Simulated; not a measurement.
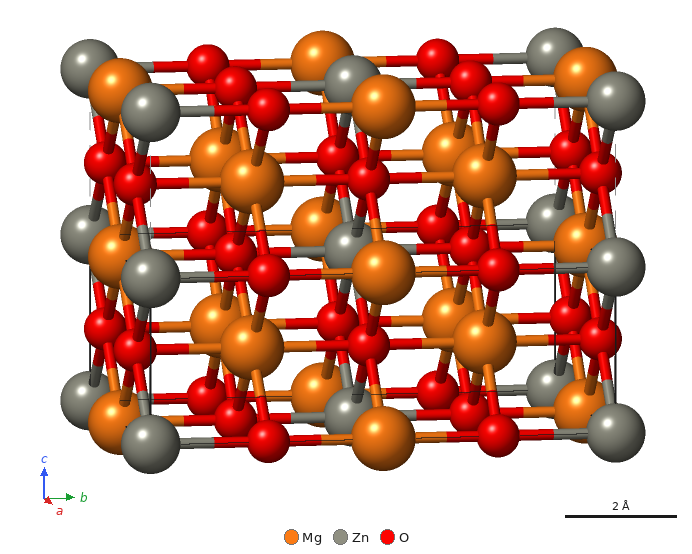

The figure gives a ball-and-stick picture of the atoms, viewed slightly off an axis. The structure is repeated 1×1×2 times; solid lines mark one conventional unit cell.

Mg3ZnO4, space group Cmmm (No. 65), a = 6.04 Å, b = 8.54 Å, c = 3.03 Å, α = 90.00°, β = 90.00°, γ = 90.00°.

Computed with an electronic-structure code, DFT PBE, scalar-relativistic, plane waves, PAW. Settings: a kinetic-energy cutoff of 420 eV, k-points about 0.26 Å⁻¹ apart, Gaussian smearing of 0.02 eV, no spin polarisation.

### What is the band gap, if any?

An insulator at this level, with a gap of 3.18 eV on the k-mesh (the true edges may lie between mesh points, so the gap can be somewhat smaller).

Origin of the cell: a structure listed in the Materials Project. Atoms and cell were optimised with the program, DFT PBE, scalar-relativistic, plane waves, PAW.

Cost: the PBE cell relaxation behind this (8 atoms in its input) took 45 s on one thread of Arm Neoverse V2, with a peak memory of 0.45 GiB. The host was shared with other jobs. The program was a development build.
